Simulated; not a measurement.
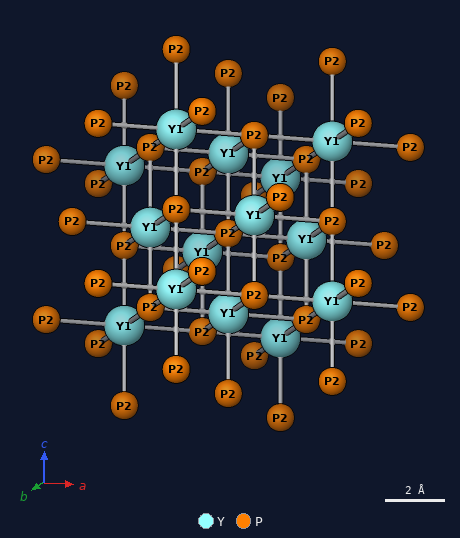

Reference structure: a symmetric starting cell of YP (made from another compound by putting P in place of As). A ball-and-stick model of the conventional cell (4 times the calculation's cell), seen from a free direction. Lengths and directions refer to the drawn axes.

Theory: DFT PBE, scalar-relativistic, plane waves, PAW. Set-up: plane-wave cutoff 420 eV; k-point mesh 12 × 12 × 12; occupations gaussian; smearing width 0.1 eV; no spin polarisation.

Change: All lengths are scaled by +3.2 % (volume +10.0 %), the atoms keeping their fractional coordinates. No relaxation follows. The starting cell wasn't computed here and needn't be at equilibrium, so the pressure needn't be due to the change alone.

**Predict the response.**

The pressure is −6.2 GPa (not all of it need come from the change, since the unchanged cell can be under pressure at this level too). All forces vanish by symmetry. Near-neighbour distances before and after: P–Y 2.826 → 2.917 Å. The space group stays Fm-3m (No. 225).

Drawn alike, the variant:

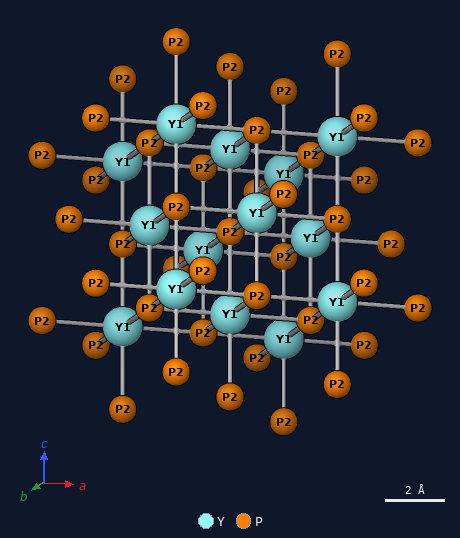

Cost: the PBE single point behind this (2 atoms in its input) needed 5.3 s on one thread (processor not recorded). Command: `dft run input.yaml --threads 1 --pin off --max-ram 1331MiB --backend cpu --events-out ev --progress --plain --runs-dir out`. The program was a development build.
